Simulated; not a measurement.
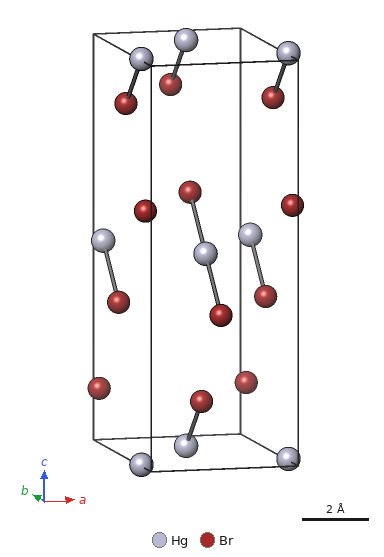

View slightly off an axis, drawn as a ball-and-stick model. The conventional unit cell is drawn as a box.

The cell is given by a = 4.63 Å, b = 6.80 Å, c = 12.48 Å, α = 90.00°, β = 90.00°, γ = 90.00°.

A stick is drawn for Br–Hg up to 3.08 Å (cut-off distances).

### Read off the composition.

HgBr2. The cell holds 4 Hg, 8 Br, counting shared atoms by their share.

### Determine the space group.

Cmc2_1 (No. 36), with Hg on 4a, Br on 4a and Br on 4a.

### What kind of network do the bonds form?

The bonds build separate HgBr2 groups.

Starting structure: a structure as deposited in the Crystallography Open Database. Earlier steps of the study may have refined or changed the cell and positions. It was run through an electronic-structure code as a DFT input.

Timing: a run of the PBEsol single point behind this (6 atoms in its input) took 2 s of wall time on 4 threads (processor not recorded). The program was a development build.
